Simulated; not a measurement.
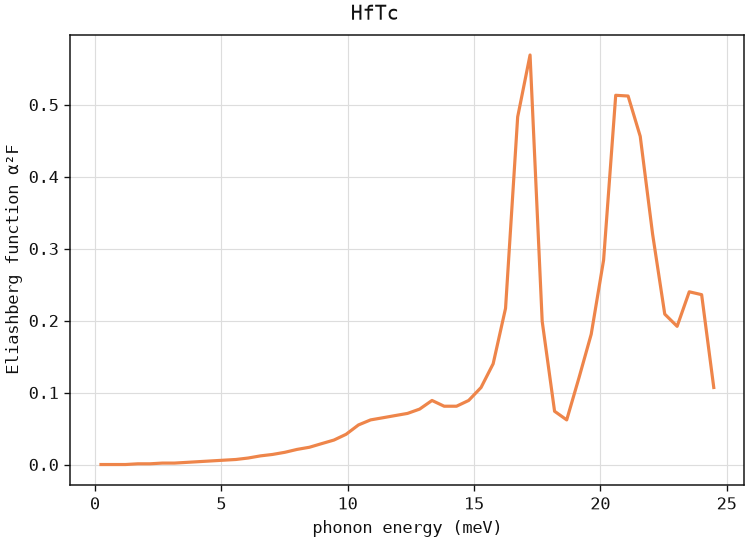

Plotted: Eliashberg function α²F against phonon energy for HfTc, space group Pm-3m (No. 221).

Cell as given: a = 3.267 Å, b = 3.267 Å, c = 3.267 Å, α = 90.00°, β = 90.00°, γ = 90.00°; 2 atoms.

Calculation: plane-wave density functional theory, PAW datasets, Methfessel-Paxton smearing 0.2 eV: Eliashberg function alpha2F from a displaced supercell, averaged over each step of the axis. Level: PBE, no spin polarisation.

PAW set soft_2; wave cutoff 600 eV; k mesh 10×10×10; supercell (2, 2, 2); fine mesh 20×20×20.

Question: Where are the peaks of the Eliashberg function, and where does it end?

Answer: The strongest peak lies near 17.2 meV, with others near 20.6 and 23.5 meV; the spectrum ends near 24.7 meV.

Caveats: no spin-orbit coupling, which matters for these elements; not converged in the fine mesh; small supercell, couplings not converged in it.

Time and hardware: the PBE phonon run behind this needed 2 min on 8 threads of Arm Neoverse V2, with a peak memory of 4.2 GiB. The host was shared with other jobs. The program was a development build.
